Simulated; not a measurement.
System: Mg₂Ge (space group Fm-3m).

How it was computed, with an electronic-structure code: plane-wave DFT, no spin polarisation; energies at scaled volumes of the given cell, shape and fractions fixed, counted from the fit's minimum, third-order Birch-Murnaghan fit. All runs: no spin polarisation.

- k mesh: 7×7×7
- occupations: Fermi–Dirac
- smearing width: 0.05 eV
- potentials: built-in PAW

Settings that differ: LDA: density cutoff 1680 eV, wave cutoff 420 eV; r2SCAN: density cutoff 2000 eV, wave cutoff 500 eV; PBEsol: density cutoff 1680 eV, wave cutoff 420 eV.

What does the calculation give for the energy against volume, with one curve for each functional? The cases: LDA; r2SCAN; PBEsol.

The fitted equilibrium volumes, smallest first, are LDA 20.688, PBEsol 21.466, r2SCAN 21.502 Å³/atom. The fitted bulk moduli, smallest first, are PBEsol 52.8, r2SCAN 55.9, LDA 56.6 GPa.

LDA:
| volume (Å³/atom) | energy (meV/atom) |
| --- | --- |
| 20.32 | 1.17 |
| 20.76 | 0.04 |
| 21.19 | 2.05 |
| 21.62 | 6.88 |
| 22.05 | 14.24 |
| 22.49 | 23.87 |
| 22.92 | 35.54 |

r2SCAN:
| volume (Å³/atom) | energy (meV/atom) |
| --- | --- |
| 20.32 | 12.38 |
| 20.76 | 4.79 |
| 21.19 | 0.82 |
| 21.62 | 0.11 |
| 22.05 | 2.36 |
| 22.49 | 7.27 |
| 22.92 | 14.60 |

PBEsol:
| volume (Å³/atom) | energy (meV/atom) |
| --- | --- |
| 20.32 | 11.00 |
| 20.76 | 4.10 |
| 21.19 | 0.60 |
| 21.62 | 0.18 |
| 22.05 | 2.53 |
| 22.49 | 7.37 |
| 22.92 | 14.47 |

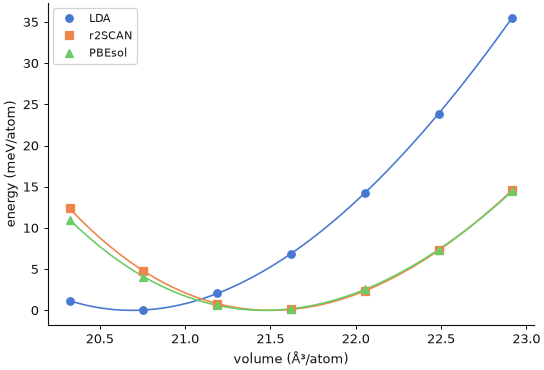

Wall time of the runs with 3 atoms in the input: LDA single point (7 runs), 1.4 to 2 s each; PBEsol single point (7 runs), 1.5 to 1.9 s each; r2SCAN single point (7 runs), 4.2 to 4.4 s each; LDA equation of state, 11 s; PBEsol equation of state, 11 s; r2SCAN equation of state, 30 s. They ran on 2 threads of Arm Neoverse N1. This isn't a like-for-like benchmark. The hosts were shared, and the program was a development build.
